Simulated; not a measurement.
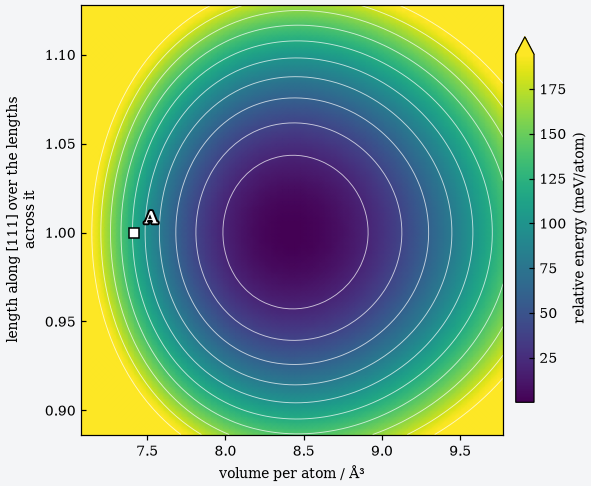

AlN (Fm-3m, No. 225; 2 atoms in the cell). The energy is mapped over volume and the cell's shape. Coordinates scanned: (1) volume per atom; (2) length along [111] over the lengths across it, relative to the cubic cell. Nothing is relaxed (symmetry fixes all fractional coordinates). Grid: 9 × 9 points. Points are written as (first, second). Energies: meV/atom, counted from the lowest grid point. Theory: DFT PBE, scalar-relativistic, plane waves, PAW. Settings: cutoff 520 eV, k-mesh 10×10×10, gaussian smearing 0.05 eV, no spin polarisation.

The picture shows a smooth colour map with a few white contour lines, one colour for all values above the top of the scale, the point A. Between grid points the surface is interpolated.

### Which way does the force act at A, and how strong is it?

A, at (7.415 Å³, 1.000), is not a stationary point. The computed force is 260 meV/atom for each Å³ towards larger values of volume per atom and nearly zero along the second coordinate.

PAW datasets: the set soft_1.

Timing: the run behind this (2 atoms in its input) took 3.8 min on one thread of Arm Neoverse N1. The command was `dft run input.yaml --threads 1 --pin off --max-ram 2048MiB --backend cpu --events-out ev --progress --plain --runs-dir out`. The host was shared, so the time is rough. The program was a development build.
